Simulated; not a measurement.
```
CELL_PARAMETERS angstrom
3.55300 2.05133 11.57266
-1.77650 1.02566 5.78633
0.00000 -2.05133 5.78633
ATOMIC_POSITIONS crystal
Co 0.00000 0.00000 0.00000
Co 0.50000 0.00000 0.00000
Cl 0.29457 0.58913 0.58913
Cl 0.79457 0.58913 0.58913
Cl 0.20543 0.41087 0.41087
Cl 0.70543 0.41087 0.41087
```

Space group R-3m; not relaxed (largest force 0.6 eV/Å); spin-polarised.

The calculation used an electronic-structure code, DFT, HSE06, PAW, plane waves, scalar-relativistic.

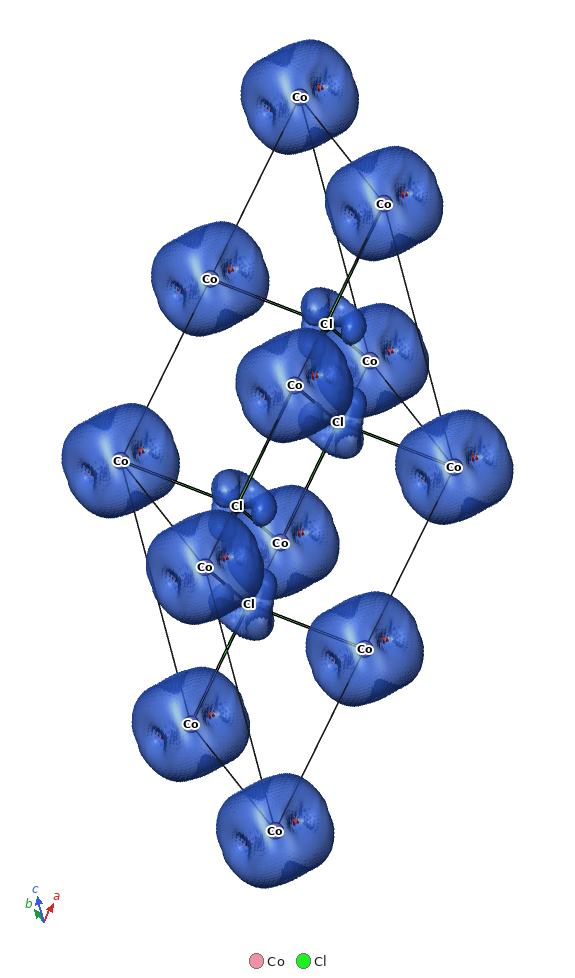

CoCl$_{2}$. Isosurfaces of the spin density at +0.04 (blue) and −0.04 e/Å³ (red), seen slightly off an axis. Sticks mark near contacts.

In a PAW calculation such maps are meaningful between the atoms, not at the nuclei.

Q: Where is the spin, and how is it ordered?

A: The largest spin moments sit on Co: +2.7 μB (×2) in one cell of 6 atoms, with smaller moments on other sites: Cl (up to +0.11 μB): parallel moments (a ferromagnetic arrangement) in this solution. The cell of the calculation (6 atoms) carries 6.0 μB of net spin moment.

Time and hardware: a run of the calculation behind this (6 atoms in its input) took 79 s of wall time on 4 threads of Arm Neoverse V2, with a peak memory of 1.8 GiB. The host was shared, and the program was a development build.
